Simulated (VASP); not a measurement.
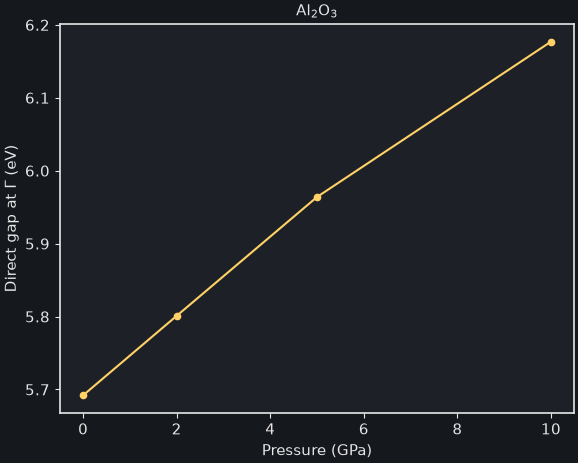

Direct gap at Γ.

System: Al$_{2}$O$_{3}$, space group R-3 (No. 148), 10 atoms in the primitive cell. Cell and atoms are relaxed at each pressure; at 0 GPa, a = 4.848 Å, c = 13.553 Å (hexagonal axes). Method: PBE, VASP PAW PBE potentials, release 64 (Al, O), no spin polarisation, no spin-orbit coupling, 5×5×5 k mesh, 600 eV cutoff, Fermi-Dirac smearing of 0.05 eV (VASP 6.6.1).

How does this gap move from 0 GPa to 10 GPa?

Γ rises by 0.49 eV.

What is the pressure coefficient?

A straight line through the points has a slope of +48 at Γ (meV per GPa).

The values:
| pressure | Γ (eV) | volume (Å³/atom) |
| --- | --- | --- |
| 0 GPa | 5.69 | 9.19 |
| 2 GPa | 5.80 | 9.10 |
| 5 GPa | 5.96 | 8.96 |
| 10 GPa | 6.18 | 8.76 |

LDA, GGA and most meta-GGA functionals understate gaps. The usual form of Al2O3 is corundum. A mesh with an odd division misses points of the zone boundary, where a smaller gap can lie.

Time and hardware: 4 timed runs behind this (PBE cell relaxation; inputs of 10 atoms) took 2.9 to 4.2 min of wall time each, on one MPI rank of Intel Xeon 6975P-C (Granite Rapids). Launch command: `mpirun -np 1 vasp_std > vasp.out`. The hosts were shared, so the times are rough.
